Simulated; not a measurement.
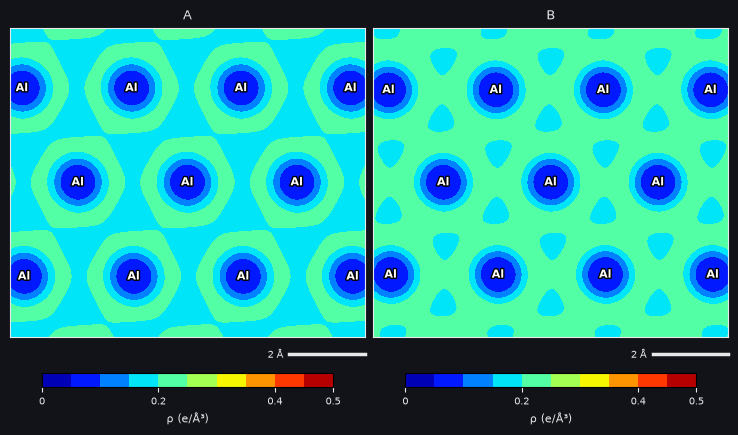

Al. The valence pseudo-density of two cells that differ in size, on the (100) plane of each (indices in the axes of the calculation cell), at one length scale and on one colour scale: A has 16.9 Å³ an atom and B 15.9.

All numbers below come from an electronic-structure code, DFT, LDA, PAW with the program's default frozen-core files, scalar-relativistic.

The larger cell:

```
Al
1.0
     0.00000    2.02398    2.06446
     2.02398    0.00000    2.06446
     2.02398    2.02398    0.00000
Al
1
Cartesian
  0.0000 0.0000 0.0000
```

The smaller cell: a = 2.834 Å, b = 2.834 Å, c = 2.805 Å, α = 60.34°, β = 60.34°, γ = 59.33°.

Question: What changes from the larger cell to the smaller?

Answer: From the larger cell to the smaller, one Al–Al contact goes from 2.89 to 2.83 Å, and the density at its midpoint from 0.19 to 0.21 e/Å³; the pressure goes from −4.9 to −0.6 GPa.

Timing: two timed runs behind this took 3.6 s of wall time each, on one thread of Arm Neoverse V2. Launch command: `dft run input.yaml --threads 1 --pin off --max-ram 3072MiB --backend cpu --events-out ev --progress --plain --runs-dir out`. The hosts were shared, and the program was a development build.
